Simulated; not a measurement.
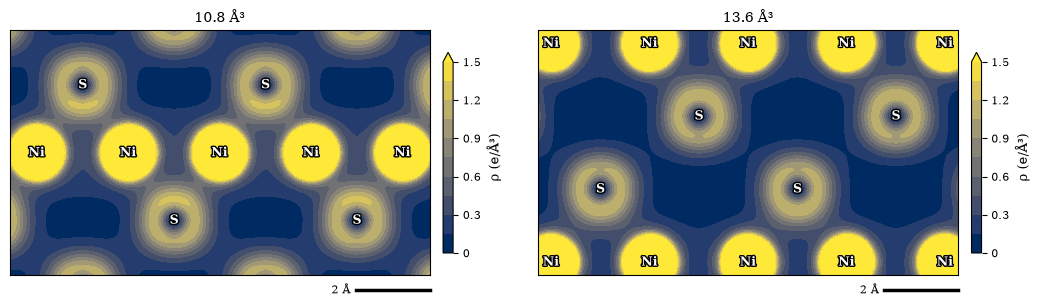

NiS. The valence pseudo-density of cells scaled evenly to different volumes (given per atom above each panel), on the (110) plane of each (indices in the axes of the cell below), at one length scale and on one colour scale.

The program warned that a starting moment wasn't kept; spin-polarised, but the moments vanished.

Method: DFT PBE, scalar-relativistic, plane waves, PAW.

In a PAW calculation such maps are meaningful between the atoms, not at the nuclei.

The largest cell:

```
CELL_PARAMETERS angstrom
3.42500 0.00000 0.00000
-1.71250 2.96614 0.00000
0.00000 0.00000 5.34000
ATOMIC_POSITIONS crystal
Ni 0.00000 0.00000 0.00000
Ni 0.00000 0.00000 0.50000
S 0.33333 0.66667 0.25000
S 0.66667 0.33333 0.75000
```

| volume (Å³/atom) | Ni–S contact in the plane (Å) | ρ at its midpoint (e/Å³) | pressure (GPa) | 
| --- | --- | --- | --- |
| 10.85 | 2.215 | 0.631 | 47.1 | 
| 12.48 | 2.320 | ? | ? | 
| 13.56 | 2.386 | 0.457 | −1.8 | 

### What values belong in the row with question marks?

Over the known rows ln ρ falls by 1.89 per Å of Ni–S distance (the line through the two), which gives 0.518 e/Å³ at 2.320 Å; the calculation gives 0.517 e/Å³. For the pressure, a straight line in volume between the neighbouring rows gives 17.7 GPa; the calculation gives 11.3, lower because pressure rises ever faster on compression.

Cost: 3 timed runs behind this (PBE single point; inputs of 4 atoms) needed 11 to 22 s of wall time each, on one thread of Intel Xeon Platinum 8581C (Emerald Rapids). Launch command: `dft run input.yaml --threads 1 --pin off --max-ram 2560MiB --backend cpu --events-out ev --progress --plain --runs-dir out`. The hosts were shared, and the program was a development build.
